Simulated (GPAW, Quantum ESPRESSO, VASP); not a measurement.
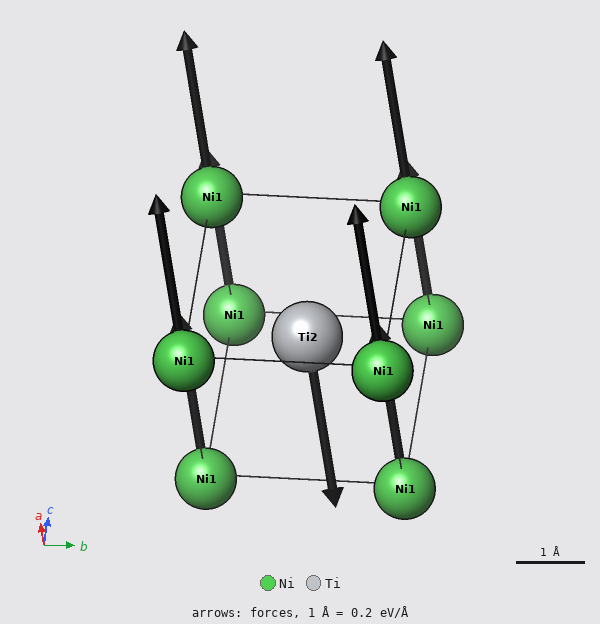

TiNi (2 atoms) with its atoms moved off their places at random, by some hundredths of an ångström. The arrows are the forces from Quantum ESPRESSO (SSSP 1.3 efficiency). The parent cell is a structure listed in the Materials Project. It needn't be the stable form of this composition.

```
Ni Ti
1.0
     2.98807    0.00000    0.00000
     0.00000    2.98807    0.00000
     0.00000    0.00000    2.98807
Ni Ti
1 1
Direct
  0.98114 0.00126 0.98664
  0.50187 0.49515 0.50955
```

The same cell was run in three programs or potential sets. Alike in all runs: functional PBE; k mesh 9 × 9 × 9 on the run's cell of 2 atoms; occupations fermi-dirac, width 0.05 eV; collinear spin, ferromagnetic start; no spin-orbit coupling. The table gives the Cartesian components of the force on Ni1; with the net force removed, that on Ti2 is equal and opposite.

| program | Fx on Ni1 (eV/Å) | Fy on Ni1 (eV/Å) | Fz on Ni1 (eV/Å) |
| --- | --- | --- | --- |
| Quantum ESPRESSO (SSSP 1.3 efficiency) | 0.274 | -0.081 | 0.302 |
| VASP (PBE potentials, release 64 Ni, Ti_sv) | ? | ? | ? |
| GPAW (PAW data 1.2.1) | 0.287 | -0.085 | 0.317 |

Estimate the row of VASP (PBE potentials, release 64 Ni, Ti_sv).

(0.272, -0.081, 0.300) eV/Å on Ni1. The medians of the other rows are 0.281, -0.083, 0.310 eV/Å.

How well do the programs agree?

The size of the force spans 0.413 to 0.436 eV/Å. Against the median force vectors, the rows deviate by 0.003 eV/Å rms as a rule, and GPAW (PAW data 1.2.1) most, by 0.020 eV/Å. With one functional throughout, the spread comes from potentials, basis sets and numerical settings. Deviations count direction as well as size.

Wall times with 2 atoms in the input: PBE single point in Quantum ESPRESSO, 12 min on one thread of Arm Neoverse V2. Each time covers all that its run computed. The hosts were shared with other jobs, which can slow a run. Quantum ESPRESSO was version 7.5.
